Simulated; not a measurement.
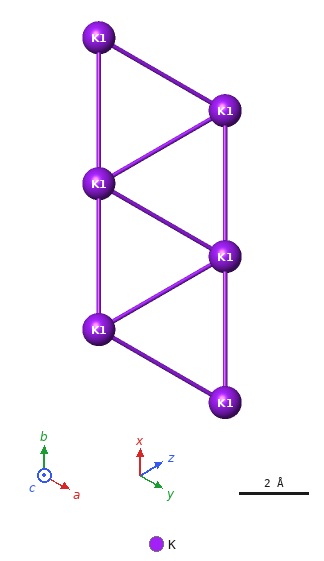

A scan of a crystal of K (Im-3m): the cell is strained along y alone, with the atoms kept at their fractional coordinates. x, y and z are the Cartesian axes of the input. The picture shows the reference cell. Style: ball-and-stick. Shown: the cell of the calculation, repeated 1 × 2 × 1 with one cell outlined, along the c axis.

Level of theory: DFT PBE, scalar-relativistic, plane waves, PAW. Settings: plane-wave cutoff 420 eV; k-point mesh 14 × 14 × 14; occupations gaussian; smearing width 0.15 eV; no spin polarisation. Energies (free energies at the smearing named) are counted from the cell as listed in its source, which wasn't relaxed.

The input:
```yaml
crystal:
  lattice:
    - [-2.618, 2.618, 2.618]
    - [2.618, -2.618, 2.618]
    - [2.618, 2.618, -2.618]
  atoms:
    - { symbol: K, position: [0.0, 0.0, 0.0] }
basis:
  ecutwfc: 420
kpoints:
  mp_grid: { grid: [14, 14, 14] }
hamiltonian:
  xc: pbe
scf:
  occupations: { method: gaussian, width: 0.15 }
output:
  forces: true
  stress: true
  eigenvalues: true
```

Run as
```bash
dft run input.yaml --threads 1 --pin off --max-ram 1228MiB --backend cpu --events-out ev --progress --plain --runs-dir out
```

Predict the energy profile (the strain: −0.0200, −0.0150, −0.0100, −0.0050, 0.0000, 0.0050, 0.0100, 0.0150, 0.0175, 0.0200).

```csv
strain,E − E(ref) (meV/atom)
−0.0200,1.36
−0.0150,0.93
−0.0100,0.57
−0.0050,0.26
0.0000,0.00
0.0050,−0.21
0.0100,−0.36
0.0150,−0.47
0.0175,−0.51
0.0200,−0.54
```

The lowest computed point lies at the strain 0.02 (−0.54 meV/atom). The energy is still falling at the end of the range, so the minimum along this coordinate lies there or beyond. At the ends of the scan the energy is 1.36 meV/atom (−0.02) and −0.54 meV/atom (0.02). The curvature at zero strain, (1/V) d²E/dε², is about 4.6 GPa; it is C₂₂ with clamped ions. The distortion takes the space group from Im-3m to I4/mmm. At the strain −0.02 the cell of the drawing goes a 4.535 → 4.504 Å, b 4.535 → 4.504 Å, c 4.535 → 4.504 Å, α 109.5° → 108.9°, β 109.5° → 110.6°, γ 109.5° → 108.9°.

Run times: 10 of the runs behind this (PBE single point) needed 5.1 to 12 s of wall time each (median 8.7 s), on one thread of Arm Neoverse N1 (where recorded). Some hosts were shared with other jobs. The program was a development build.
